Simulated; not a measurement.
System: CdH₂O₂.

Space group P-3m1; the calculation finds a residual pressure of about 4 GPa at this fixed cell. The cell comes from a database of computed structures, not from a measurement.

```
Cd H O
1.0
     3.51553    0.00000    0.00000
    -1.75776    3.04453    0.00000
     0.00000    0.00000    4.64298
Cd H O
1 2 2
Direct
  0.00000 0.00000 0.00000
  0.66667 0.33333 0.55096
  0.33333 0.66667 0.44904
  0.66667 0.33333 0.75937
  0.33333 0.66667 0.24063
```

These are results of an electronic-structure code, DFT PBE, scalar-relativistic, plane waves, PAW, not measurements.

Question: Which states lie at the band edges, or at the Fermi level if it is a metal?

Answer: It is gapped, with a Kohn–Sham gap of 1.8 eV on the k-point mesh.
- The top of the valence band: O 2p (85 %) and Cd 4d (10 %) by Löwdin projection on a minimal orbital set; in space O about 80 %, Cd about 15 % and H little.
- The bottom of the conduction band: Cd 5s (45 %), O 2s (25 %) and H 1s (20 %) by Löwdin projection on a minimal orbital set; in space O about 60 %, Cd about 35 % and H little. The two measures disagree here: the projection uses a minimal set of atomic orbitals, while the spatial cells share out diffuse density by volume.

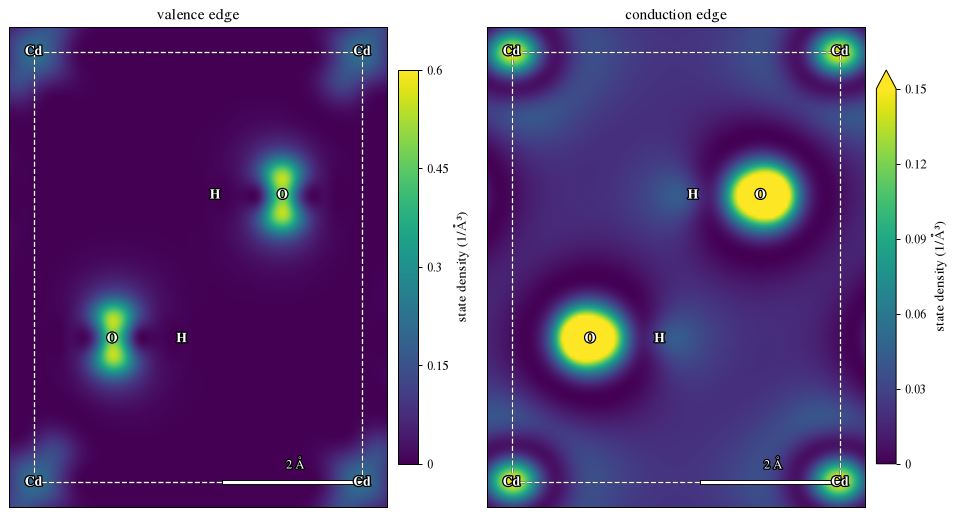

Computed densities of these states (windows −0.6 to 0.0 eV and +1.8 to +2.4 eV about the valence-band maximum) on the (110) plane of the conventional cell.

Core electrons are frozen (PAW), so the fields are smoothed inside the atomic spheres.

Run times: of two timed runs behind this (inputs of 5 atoms), the shorter took 6.7 s of wall time and the longer 78 s, on 2 threads of AMD EPYC (Zen 3). Launch command: `dft run input.yaml --threads 2 --pin off --max-ram 4096MiB --backend cpu --events-out ev --progress --plain --runs-dir out`. The hosts were shared with other jobs. The program was a development build.
